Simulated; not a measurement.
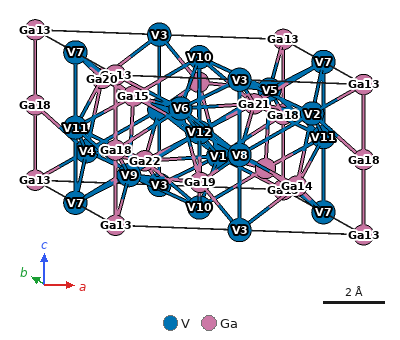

Starting structure of solid V6Ga5 (built on the database_194 type). The picture is a ball-and-stick view of the cell of the calculation, seen slightly off an axis.

Case: structure listed in a database for this formula (P6_3/mmc, No. 194).

Computed with DFT PBE, scalar-relativistic, plane waves, PAW.

The input:
```yaml
crystal:
  lattice:
    - [8.4174096541, 0.0, 0.0]
    - [-4.208704827, 7.2896905945, 0.0]
    - [0.0, 0.0, 5.08914044]
  atoms:
    - { symbol: V, position: [0.68715533, 0.84357767, 0.25] }
    - { symbol: V, position: [0.84357767, 0.15642233, 0.75] }
    - { symbol: V, position: [0.5, 0.0, 0.0] }
    - { symbol: V, position: [0.15642233, 0.84357767, 0.25] }
    - { symbol: V, position: [0.84357767, 0.68715533, 0.75] }
    - { symbol: V, position: [0.31284467, 0.15642233, 0.75] }
    - { symbol: V, position: [0.0, 0.5, 0.0] }
    - { symbol: V, position: [0.5, 0.0, 0.5] }
    - { symbol: V, position: [0.15642233, 0.31284467, 0.25] }
    - { symbol: V, position: [0.5, 0.5, 0.0] }
    - { symbol: V, position: [0.0, 0.5, 0.5] }
    - { symbol: V, position: [0.5, 0.5, 0.5] }
    - { symbol: Ga, position: [0.0, 0.0, 0.0] }
    - { symbol: Ga, position: [0.79670155, 0.20329845, 0.25] }
    - { symbol: Ga, position: [0.20329845, 0.4065969, 0.75] }
    - { symbol: Ga, position: [0.5934031, 0.79670155, 0.75] }
    - { symbol: Ga, position: [0.79670155, 0.5934031, 0.25] }
    - { symbol: Ga, position: [0.0, 0.0, 0.5] }
    - { symbol: Ga, position: [0.4065969, 0.20329845, 0.25] }
    - { symbol: Ga, position: [0.20329845, 0.79670155, 0.75] }
    - { symbol: Ga, position: [0.66666667, 0.33333333, 0.75] }
    - { symbol: Ga, position: [0.33333333, 0.66666667, 0.25] }
basis:
  ecutwfc: 420
kpoints:
  mp_grid: { grid: [6, 6, 8] }
hamiltonian:
  xc: pbe
scf:
  occupations: { method: gaussian, width: 0.1 }
output:
  forces: true
  stress: true
  eigenvalues: true
  write_density: true
  write_potential: true
  elf: true
  volumetric_format: npy
relax:
  adjacent_minimum: "off"
  f_tol: 0.01
  max_steps: 80
  cell: { stress_tol: 0.05 }
```

Run as
```bash
dft run input.yaml --threads 4 --pin off --max-ram 10240MiB --backend cpu --events-out ev --progress --plain --runs-dir out
```

Question: Predict the outcome.

Answer: After 2 accepted moves (3 points after the start) the energy has fallen by 65.6 meV per cell of the calculation. Largest force component: 0.041 eV/Å at the start, 0.003 eV/Å at the end. The pressure goes from 3.24 to −0.01 GPa. At 1 point the geometry stayed and the basis and grid were re-selected for the new cell (energy shift of 2.9 meV per cell of the calculation at most each time). The atoms keep their places relative to the cell (all moves are under 0.005 Å). Cell: a = b 8.417 → 8.478 Å (+0.7 %), c 5.089 → 5.123 Å (+0.7 %). Volume +2.1 %. Among the contacts that change: V1–Ga14 2.688 → 2.710 Å, V1–V10 2.812 → 2.832 Å, V10–Ga21 2.743 → 2.762 Å, V1–Ga16 2.635 → 2.654 Å. The space group stays P6_3/mmc (No. 194).

Run time: the PBE cell relaxation behind this (22 atoms in its input) needed 3.4 min on 4 threads of Intel Xeon Platinum 8259CL (Skylake/Cascade Lake), with a peak memory of 2.5 GiB. The host was shared with other jobs. The program was a development build.
